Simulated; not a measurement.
S: geometry relaxation (part 1 of 2)

System: S (R-3, 6 atoms in the cell).
Method: DFT PBEsol, scalar-relativistic, plane waves, PAW, no spin polarisation.

The structure derives from an entry of the Crystallography Open Database. Figures and captions count atoms from 1; the log counts them from 0 in places.

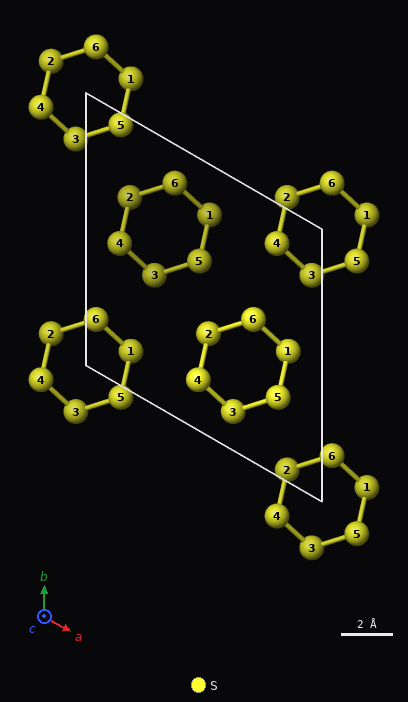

Fig. 1: The structure as given in the input (ball-and-stick view of the cell 3 times as large as that of the calculation, set on its symmetry axes, along the c axis; atoms are numbered from 1 in the order of the input). Near neighbours in the crystal (not all of them lie inside the picture): S has 2 S at 2.07 Å.

## Key numbers

```tsv
quantity	value
outcome	converged
space group (tolerance 0.01 Å)	R-3 (148)
electrons treated	36
free energy	−5309.1093 eV
Fermi energy	5.065 eV
gap on the k-point mesh	2.01 eV
pressure	0.00 GPa
final volume	137.18 Å³
largest force (length of the vector) at the end	under 0.001 eV/Å
final cell	a = 6.190 Å, b = 6.190 Å, c = 6.190 Å, α = 114.62°, β = 114.62°, γ = 114.62°
hardware	1 thread of Arm Neoverse V1, 24 GiB of memory available, shared host
wall time	60 s
peak memory	0.44 GiB
```

## Input
```yaml
crystal:
  lattice:
    - [5.3830001089, 3.1078765619, 1.40833]
    - [-5.3830001089, 3.1078765619, 1.40833]
    - [0.0, -6.2157531238, 1.40833]
  atoms:
    - { symbol: S, position: [0.5845, 0.351, 0.2465] }
    - { symbol: S, position: [0.2465, 0.5845, 0.351] }
    - { symbol: S, position: [0.351, 0.2465, 0.5845] }
    - { symbol: S, position: [0.4155, 0.649, 0.7535] }
    - { symbol: S, position: [0.7535, 0.4155, 0.649] }
    - { symbol: S, position: [0.649, 0.7535, 0.4155] }
basis:
  ecutwfc: 420
kpoints:
  mp_grid: { grid: [6, 6, 6] }
hamiltonian:
  xc: pbesol
scf:
  occupations: { method: gaussian, width: 0.02 }
output:
  forces: true
  stress: true
  eigenvalues: true
  write_density: true
  write_potential: true
  elf: true
  volumetric_format: npy
relax:
  adjacent_minimum: "off"
  f_tol: 0.005
  max_steps: 80
  cell: { stress_tol: 0.05 }
```

Launched with:
```bash
dft run input.yaml --threads 1 --pin off --max-ram 2560MiB --backend cpu --events-out ev --progress --plain --runs-dir out
```

## What the program printed
```
Engine: dft, aarch64-unknown-linux-gnu
Pseudopotentials: kind: paw
Pseudopotential: S, paw, valence charge 6, recommended cutoff 420 eV (normal), S.paw
Functional definition: PBEsol
  exchange = pbesol_x
  correlation = pbesol_c
Crystal: 6 atoms, lattice volume = 141.366 Å³
Basis set: ecut = 420 eV, 2753 PW (Γ), exchange–correlation on 90×90×90 points (8 copies of the dense FFT grid, shifted against one another)
Bands: 24, of which v1, the nominal top of the filled ones, is band 18 counted from 1 (17 counted from 0)
Symmetry: 6 space group operations
Space group: R-3 (ITA 148), of the structure as read, at distance tolerance 5.2e-5 Å
k-points: 40 of 216
Non-local potential: S, projectors of the file, l = 0: 2, l = 1: 2, l = 2: 2
PAW form: soft (Blöchl's): semilocal exchange-correlation on the pseudo side does not see the compensation charge
PAW frozen core: S, regenerated for the run's functional, and the local potential with it (the file was generated under x = pbe(κ = 0.804, μ = 0.2195149727645171), c = pbe(β = 0.06672455060314922))
PAW one-centre angular grid: S, 110 points (default); XC on 64 Gauss nodes
Initial density: superposition of atomic densities (neutral atoms: chi_scale 0, normalization atom), corrected by the library's trained network
Initial wavefunctions: pseudopotential atomic-orbital guess
Functional: x = pbesol(κ = 0.804, μ = 0.12345679012345678), c = pbesol(β = 0.046)
SCF iter   1: F=—  HF=-5309.083647 eV  |F-HF|=—  |Δ(HF+E_count)|=         —  Δρ=3.82e-3  dr2=2.28e-2  ethr=1.77e-3  ⟨swp⟩=7.8  Hψ=5369  notcnv=0
preconditioner: auto → Resta (q_TF=auto, 2.172 Å⁻¹)  ε∞=4.8  [insulator: Δε(μ)=1.872 eV  Ē_g=9.674 eV  σ=0.020 eV  W_gap=1.00  n_scr=24 (ndim 8)  ℏωp=18.7 eV  f_vac=0.001  D(μ)=0.00/eV (n_scr^D=0)  ε∞_Penn≈4.8]
SCF iter   2: F=—  HF=-5309.081295 eV  |F-HF|=—  |Δ(HF+E_count)|=   2.35e-3  Δρ=2.06e-3  dr2=5.85e-3  ethr=6.34e-5  ⟨swp⟩=2.7  Hψ=2153  notcnv=0  defer=65
SCF iter   3: F=—  HF=-5309.081794 eV  |F-HF|=—  |Δ(HF+E_count)|=   5.00e-4  Δρ=3.41e-4  dr2=2.55e-4  ethr=1.62e-5  ⟨swp⟩=3.0  Hψ=1784  notcnv=0  defer=68
SCF iter   4: F=—  HF=-5309.081892 eV  |F-HF|=—  |Δ(HF+E_count)|=   9.79e-5  Δρ=1.21e-4  dr2=2.38e-5  ethr=7.08e-7  ⟨swp⟩=2.9  Hψ=1505  notcnv=0  defer=68
SCF iter   5: F=—  HF=-5309.082028 eV  |F-HF|=—  |Δ(HF+E_count)|=   1.36e-4  Δρ=2.22e-5  dr2=6.52e-7  ethr=6.61e-8  ⟨swp⟩=2.0  Hψ=1488  notcnv=0  defer=68
SCF iter   6: F=-5309.082029 eV  HF=-5309.082029 eV  |F-HF|=5.48e-8  |Δ(HF+E_count)|=   9.95e-7  Δρ=4.35e-6  dr2=3.22e-8  ethr=2.78e-10  ⟨swp⟩=13.0  Hψ=8004  notcnv=0
SCF 1 converged in 6 iterations: F = -5309.082029 eV  dr2 = 3.22e-8
  greatest PAW one-centre occupation: 0.868 electrons in one spin orbital (limit 2), on the S atom at site 5 (counted from 0), in its partial waves of l = 0
relax step   1: F+E_penalty+E_count = -5309.08202891 eV  Δ(F+E_penalty+E_count) = +0.000e0 eV  max|allowed force component| = 1.152e-1 eV/Å  Δτ_max = 0.0000 Å  P = +0.051 GPa  Ω = 141.366 Å³  (6 SCF iters, dr2 threshold 1.00e-7 eV, accepted)
Crystal: 6 atoms, lattice volume = 135.434 Å³
Basis set: ecut = 420 eV, 2669 PW (Γ), exchange–correlation on 90×90×90 points (8 copies of the dense FFT grid, shifted against one another)
Initial density: handed on by an earlier stage of this run
Initial wavefunctions: those handed on with the density
iter 1 solved again at ethr=6.18e-5 eV; its pass at ethr=3.10e-3 eV (dr2=2.23e-2 eV) is discarded
SCF iter   1: F=—  HF=-5309.107026 eV  |F-HF|=—  |Δ(HF+E_count)|=         —  Δρ=5.77e-3  dr2=2.15e-2  ethr=6.18e-5  ⟨swp⟩=2.0  Hψ=5907  notcnv=0
preconditioner: auto → Resta (q_TF=auto, 2.188 Å⁻¹)  ε∞=4.9  [insulator: Δε(μ)=1.818 eV  Ē_g=9.707 eV  σ=0.020 eV  W_gap=1.00  n_scr=24 (ndim 8)  ℏωp=19.1 eV  f_vac=0.000  D(μ)=0.00/eV (n_scr^D=0)  ε∞_Penn≈4.9]
SCF iter   2: F=—  HF=-5309.102696 eV  |F-HF|=—  |Δ(HF+E_count)|=   4.33e-3  Δρ=2.99e-3  dr2=5.26e-3  ethr=5.98e-5  ⟨swp⟩=1.7  Hψ=1093  notcnv=0
SCF iter   3: F=—  HF=-5309.101748 eV  |F-HF|=—  |Δ(HF+E_count)|=   9.48e-4  Δρ=2.86e-4  dr2=6.89e-5  ethr=1.46e-5  ⟨swp⟩=3.0  Hψ=1762  notcnv=0
SCF iter   4: F=—  HF=-5309.101837 eV  |F-HF|=—  |Δ(HF+E_count)|=   8.90e-5  Δρ=5.03e-5  dr2=3.00e-6  ethr=1.91e-7  ⟨swp⟩=2.0  Hψ=1625  notcnv=0
SCF iter   5: F=-5309.101840 eV  HF=-5309.101840 eV  |F-HF|=1.30e-7  |Δ(HF+E_count)|=   2.98e-6  Δρ=7.57e-6  dr2=9.13e-8  ethr=1.67e-9  ⟨swp⟩=10.4  Hψ=7544  notcnv=0
SCF 2 converged in 5 iterations: F = -5309.101840 eV  dr2 = 9.13e-8
relax step   2: F+E_penalty+E_count = -5309.10183984 eV  Δ(F+E_penalty+E_count) = -1.981e-2 eV  max|allowed force component| = 1.302e-1 eV/Å  Δτ_max = 0.0594 Å  P = +0.150 GPa  Ω = 135.434 Å³  energy of the carried Pulay correction = +2.638e-4 eV  (5 SCF iters, dr2 threshold 6.00e-7 eV, accepted)
Crystal: 6 atoms, lattice volume = 134.599 Å³
Basis set: ecut = 420 eV, 2645 PW (Γ), exchange–correlation on 90×90×90 points (8 copies of the dense FFT grid, shifted against one another)
iter 1 solved again at ethr=3.40e-6 eV; its pass at ethr=3.10e-3 eV (dr2=1.22e-3 eV) is discarded
SCF iter   1: F=—  HF=-5309.107443 eV  |F-HF|=—  |Δ(HF+E_count)|=         —  Δρ=1.25e-3  dr2=1.18e-3  ethr=3.40e-6  ⟨swp⟩=2.0  Hψ=6207  notcnv=0
preconditioner: auto → Resta (q_TF=auto, 2.190 Å⁻¹)  ε∞=4.9  [insulator: Δε(μ)=1.880 eV  Ē_g=9.697 eV  σ=0.020 eV  W_gap=1.00  n_scr=24 (ndim 8)  ℏωp=19.2 eV  f_vac=0.000  D(μ)=0.00/eV (n_scr^D=0)  ε∞_Penn≈4.9]
SCF iter   2: F=—  HF=-5309.107224 eV  |F-HF|=—  |Δ(HF+E_count)|=   2.19e-4  Δρ=6.65e-4  dr2=3.67e-4  ethr=3.28e-6  ⟨swp⟩=1.0  Hψ=960  notcnv=0
SCF iter   3: F=—  HF=-5309.107212 eV  |F-HF|=—  |Δ(HF+E_count)|=   1.18e-5  Δρ=7.10e-5  dr2=4.43e-6  ethr=1.02e-6  ⟨swp⟩=2.9  Hψ=1717  notcnv=0
SCF iter   4: F=-5309.107215 eV  HF=-5309.107215 eV  |F-HF|=1.16e-9  |Δ(HF+E_count)|=   2.69e-6  Δρ=1.40e-5  dr2=3.95e-7  ethr=1.67e-9  ⟨swp⟩=10.9  Hψ=7635  notcnv=0
SCF 3 converged in 4 iterations: F = -5309.107215 eV  dr2 = 3.95e-7
  greatest PAW one-centre occupation: 0.869 electrons in one spin orbital (limit 2), on the S atom at site 5 (counted from 0), in its partial waves of l = 0
relax step   3: F+E_penalty+E_count = -5309.10721504 eV  Δ(F+E_penalty+E_count) = -5.375e-3 eV  max|allowed force component| = 3.145e-2 eV/Å  Δτ_max = 0.0092 Å  P = +0.130 GPa  Ω = 134.599 Å³  energy of the carried Pulay correction = +3.019e-4 eV  (4 SCF iters, dr2 threshold 6.00e-7 eV, accepted)
Crystal: 6 atoms, lattice volume = 135.490 Å³
Basis set: ecut = 420 eV, 2657 PW (Γ), exchange–correlation on 90×90×90 points (8 copies of the dense FFT grid, shifted against one another)
iter 1 solved again at ethr=4.34e-7 eV; its pass at ethr=3.10e-3 eV (dr2=1.56e-4 eV) is discarded
SCF iter   1: F=—  HF=-5309.108528 eV  |F-HF|=—  |Δ(HF+E_count)|=         —  Δρ=6.00e-4  dr2=3.26e-4  ethr=4.34e-7  ⟨swp⟩=3.0  Hψ=6052  notcnv=0
eigensolver tolerance schedule calibrated: the retry pair's looser diagonalisation under-reported the residual by θ = 0.52 (0.14/decade); ethr = c·dr2/N_el runs at the constant in force after the calibration composes with the one it found (an armed cap, an earlier calibration), c = 5.5e-2
preconditioner: auto → Resta (q_TF=auto, 2.188 Å⁻¹)  ε∞=4.9  [insulator: Δε(μ)=1.935 eV  Ē_g=9.677 eV  σ=0.020 eV  W_gap=1.00  n_scr=24 (ndim 8)  ℏωp=19.1 eV  f_vac=0.000  D(μ)=0.00/eV (n_scr^D=0)  ε∞_Penn≈4.9]
SCF iter   2: F=—  HF=-5309.108476 eV  |F-HF|=—  |Δ(HF+E_count)|=   5.21e-5  Δρ=3.10e-4  dr2=8.82e-5  ethr=4.34e-7  ⟨swp⟩=2.0  Hψ=1677  notcnv=0
SCF iter   3: F=—  HF=-5309.108447 eV  |F-HF|=—  |Δ(HF+E_count)|=   2.91e-5  Δρ=3.54e-5  dr2=1.80e-6  ethr=1.34e-7  ⟨swp⟩=2.8  Hψ=1656  notcnv=0
SCF iter   4: F=-5309.108448 eV  HF=-5309.108448 eV  |F-HF|=1.03e-7  |Δ(HF+E_count)|=   7.93e-7  Δρ=8.74e-6  dr2=1.03e-7  ethr=3.12e-10  ⟨swp⟩=10.0  Hψ=7461  notcnv=0
SCF 4 converged in 4 iterations: F = -5309.108448 eV  dr2 = 1.03e-7
relax step   4: F+E_penalty+E_count = -5309.10844781 eV  Δ(F+E_penalty+E_count) = -1.233e-3 eV  max|allowed force component| = 1.984e-2 eV/Å  Δτ_max = 0.0011 Å  P = -0.031 GPa  Ω = 135.490 Å³  energy of the carried Pulay correction = +2.613e-4 eV  (4 SCF iters, dr2 threshold 2.06e-7 eV, accepted)
Crystal: 6 atoms, lattice volume = 136.091 Å³
iter 1 solved again at ethr=1.38e-6 eV; its pass at ethr=3.10e-3 eV (dr2=4.98e-4 eV) is discarded
SCF iter   1: F=—  HF=-5309.109156 eV  |F-HF|=—  |Δ(HF+E_count)|=         —  Δρ=8.05e-4  dr2=4.76e-4  ethr=1.38e-6  ⟨swp⟩=2.0  Hψ=6064  notcnv=0
preconditioner: auto → Resta (q_TF=auto, 2.186 Å⁻¹)  ε∞=4.9  [insulator: Δε(μ)=1.990 eV  Ē_g=9.682 eV  σ=0.020 eV  W_gap=1.00  n_scr=24 (ndim 8)  ℏωp=19.1 eV  f_vac=0.001  D(μ)=0.00/eV (n_scr^D=0)  ε∞_Penn≈4.9]
SCF iter   2: F=—  HF=-5309.109086 eV  |F-HF|=—  |Δ(HF+E_count)|=   6.95e-5  Δρ=4.19e-4  dr2=1.24e-4  ethr=1.32e-6  ⟨swp⟩=1.0  Hψ=960  notcnv=0
SCF iter   3: F=—  HF=-5309.109083 eV  |F-HF|=—  |Δ(HF+E_count)|=   3.10e-6  Δρ=4.89e-5  dr2=2.92e-6  ethr=3.45e-7  ⟨swp⟩=2.8  Hψ=1711  notcnv=0
SCF iter   4: F=—  HF=-5309.109143 eV  |F-HF|=—  |Δ(HF+E_count)|=   6.02e-5  Δρ=9.55e-6  dr2=1.84e-7  ethr=8.10e-9  ⟨swp⟩=2.0  Hψ=1400  notcnv=0
SCF iter   5: F=-5309.109143 eV  HF=-5309.109143 eV  |F-HF|=7.62e-9  |Δ(HF+E_count)|=   8.05e-8  Δρ=2.94e-6  dr2=1.17e-8  ethr=6.83e-11  ⟨swp⟩=8.2  Hψ=5925  notcnv=0
SCF 5 converged in 5 iterations: F = -5309.109143 eV  dr2 = 1.17e-8
relax step   5: F+E_penalty+E_count = -5309.10914344 eV  Δ(F+E_penalty+E_count) = -6.956e-4 eV  max|allowed force component| = 1.392e-2 eV/Å  Δτ_max = 0.0056 Å  P = +0.042 GPa  Ω = 136.091 Å³  energy of the carried Pulay correction = +2.340e-4 eV  (5 SCF iters, dr2 threshold 2.46e-8 eV, accepted)
Crystal: 6 atoms, lattice volume = 137.139 Å³
Basis set: ecut = 420 eV, 2681 PW (Γ), exchange–correlation on 90×90×90 points (8 copies of the dense FFT grid, shifted against one another)
iter 1 solved again at ethr=8.37e-7 eV; its pass at ethr=3.10e-3 eV (dr2=3.01e-4 eV) is discarded
SCF iter   1: F=—  HF=-5309.109391 eV  |F-HF|=—  |Δ(HF+E_count)|=         —  Δρ=6.53e-4  dr2=2.91e-4  ethr=8.37e-7  ⟨swp⟩=3.0  Hψ=5848  notcnv=0
preconditioner: auto → Resta (q_TF=auto, 2.183 Å⁻¹)  ε∞=4.9  [insulator: Δε(μ)=2.013 eV  Ē_g=9.676 eV  σ=0.020 eV  W_gap=1.00  n_scr=24 (ndim 8)  ℏωp=19.0 eV  f_vac=0.001  D(μ)=0.00/eV (n_scr^D=0)  ε∞_Penn≈4.9]
SCF iter   2: F=—  HF=-5309.109343 eV  |F-HF|=—  |Δ(HF+E_count)|=   4.82e-5  Δρ=3.40e-4  dr2=7.49e-5  ethr=8.07e-7  ⟨swp⟩=1.0  Hψ=960  notcnv=0
SCF iter   3: F=—  HF=-5309.109321 eV  |F-HF|=—  |Δ(HF+E_count)|=   2.22e-5  Δρ=3.49e-5  dr2=1.42e-6  ethr=2.08e-7  ⟨swp⟩=2.1  Hψ=1685  notcnv=0
SCF iter   4: F=—  HF=-5309.109398 eV  |F-HF|=—  |Δ(HF+E_count)|=   7.75e-5  Δρ=5.85e-6  dr2=5.66e-8  ethr=3.94e-9  ⟨swp⟩=2.8  Hψ=1531  notcnv=0
SCF iter   5: F=-5309.109398 eV  HF=-5309.109398 eV  |F-HF|=1.66e-9  |Δ(HF+E_count)|=   4.18e-8  Δρ=1.63e-6  dr2=3.94e-9  ethr=3.36e-11  ⟨swp⟩=8.0  Hψ=5598  notcnv=0
SCF 6 converged in 5 iterations: F = -5309.109398 eV  dr2 = 3.94e-9
relax step   6: F+E_penalty+E_count = -5309.10939802 eV  Δ(F+E_penalty+E_count) = -2.546e-4 eV  max|allowed force component| = 7.709e-3 eV/Å  Δτ_max = 0.0050 Å  P = -0.023 GPa  Ω = 137.139 Å³  energy of the carried Pulay correction = +1.868e-4 eV  (5 SCF iters, dr2 threshold 1.21e-8 eV, accepted)
Crystal: 6 atoms, lattice volume = 137.185 Å³
Basis set: ecut = 420 eV, 2693 PW (Γ), exchange–correlation on 90×90×90 points (8 copies of the dense FFT grid, shifted against one another)
iter 1 solved again at ethr=1.96e-8 eV; its pass at ethr=3.10e-3 eV (dr2=7.05e-6 eV) is discarded
SCF iter   1: F=—  HF=-5309.109353 eV  |F-HF|=—  |Δ(HF+E_count)|=         —  Δρ=9.32e-5  dr2=6.42e-6  ethr=1.96e-8  ⟨swp⟩=3.5  Hψ=5574  notcnv=0
preconditioner: auto → Resta (q_TF=auto, 2.183 Å⁻¹)  ε∞=4.9  [insulator: Δε(μ)=2.013 eV  Ē_g=9.678 eV  σ=0.020 eV  W_gap=1.00  n_scr=24 (ndim 8)  ℏωp=19.0 eV  f_vac=0.001  D(μ)=0.00/eV (n_scr^D=0)  ε∞_Penn≈4.9]
SCF iter   2: F=—  HF=-5309.109327 eV  |F-HF|=—  |Δ(HF+E_count)|=   2.53e-5  Δρ=4.81e-5  dr2=1.71e-6  ethr=1.78e-8  ⟨swp⟩=1.2  Hψ=1075  notcnv=0
SCF iter   3: F=—  HF=-5309.109408 eV  |F-HF|=—  |Δ(HF+E_count)|=   8.07e-5  Δρ=4.26e-6  dr2=2.25e-8  ethr=4.76e-9  ⟨swp⟩=2.1  Hψ=1559  notcnv=0
SCF iter   4: F=-5309.109408 eV  HF=-5309.109408 eV  |F-HF|=1.43e-9  |Δ(HF+E_count)|=   1.06e-8  Δρ=1.03e-6  dr2=1.73e-9  ethr=1.03e-11  ⟨swp⟩=7.2  Hψ=5235  notcnv=0
SCF 7 converged in 4 iterations: F = -5309.109408 eV  dr2 = 1.73e-9
relax step   7: F+E_penalty+E_count = -5309.10940815 eV  Δ(F+E_penalty+E_count) = -1.013e-5 eV  max|allowed force component| = 2.957e-4 eV/Å  Δτ_max = 0.0008 Å  P = -0.001 GPa  Ω = 137.185 Å³  energy of the carried Pulay correction = +1.848e-4 eV  (4 SCF iters, dr2 threshold 3.71e-9 eV, accepted)
Initial wavefunctions: pseudopotential atomic-orbital guess (no wavefunctions were taken with the density)
iter 1 solved again at ethr=5.19e-7 eV; its pass at ethr=3.10e-3 eV (dr2=1.87e-4 eV) is discarded
SCF iter   1: F=—  HF=-5309.109278 eV  |F-HF|=—  |Δ(HF+E_count)|=         —  Δρ=2.26e-5  dr2=6.06e-8  ethr=5.19e-7  ⟨swp⟩=3.0  Hψ=7978  notcnv=0
eigensolver tolerance schedule: the retry pair's looser diagonalisation over-reported the residual by 3085.59 of it (diagonalisation noise at 1.07 of the residual, at the tolerance the schedule requests for it); recorded, not acted on — ethr = c·dr2/N_el stays at c = 1.0e-1
SCF iter   2: F=—  HF=-5309.109338 eV  |F-HF|=—  |Δ(HF+E_count)|=   6.07e-5  Δρ=1.18e-5  dr2=1.71e-8  ethr=1.68e-10  ⟨swp⟩=2.0  Hψ=1681  notcnv=0
SCF iter   3: F=—  HF=-5309.109339 eV  |F-HF|=—  |Δ(HF+E_count)|=   2.70e-7  Δρ=5.62e-7  dr2=4.57e-10  ethr=4.76e-11  ⟨swp⟩=2.0  Hψ=1680  notcnv=0
SCF iter   4: F=—  HF=-5309.109339 eV  |F-HF|=—  |Δ(HF+E_count)|=  3.18e-11  Δρ=2.41e-7  dr2=7.90e-11  ethr=1.00e-12  ⟨swp⟩=6.3  Hψ=4643  notcnv=0
SCF iter   5: F=-5309.109339 eV  HF=-5309.109339 eV  |F-HF|=3.64e-12  |Δ(HF+E_count)|=  3.91e-11  Δρ=6.19e-8  dr2=5.24e-12  ethr=1.00e-12  ⟨swp⟩=6.0  Hψ=4433  notcnv=0
SCF 8 converged in 5 iterations: F = -5309.109339 eV  dr2 = 5.24e-12
relax step   8: F+E_penalty+E_count = -5309.10933859 eV  Δ(F+E_penalty+E_count) = +6.956e-5 eV  max|allowed force component| = 2.518e-4 eV/Å  Δτ_max = 0.0000 Å  P = +0.000 GPa  Ω = 137.185 Å³  stress off target by 6.43e-3 GPa  SCF on the basis re-selected at this cell (its energy is not comparable with the rows above)  (5 SCF iters)
```

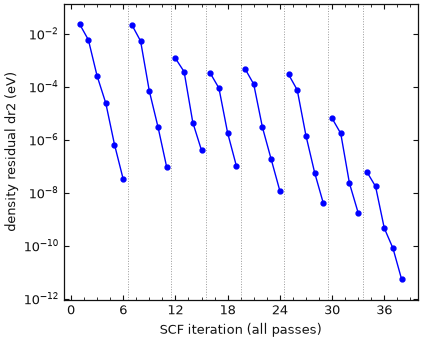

Fig. 2: Convergence of the self-consistent field: density residual dr2 against the SCF iteration. The dotted lines part the SCF passes of the relaxation: geometry steps, rejected trials and re-solves on a re-selected basis. The 8 passes take 4 to 6 iterations each, 38 in all.
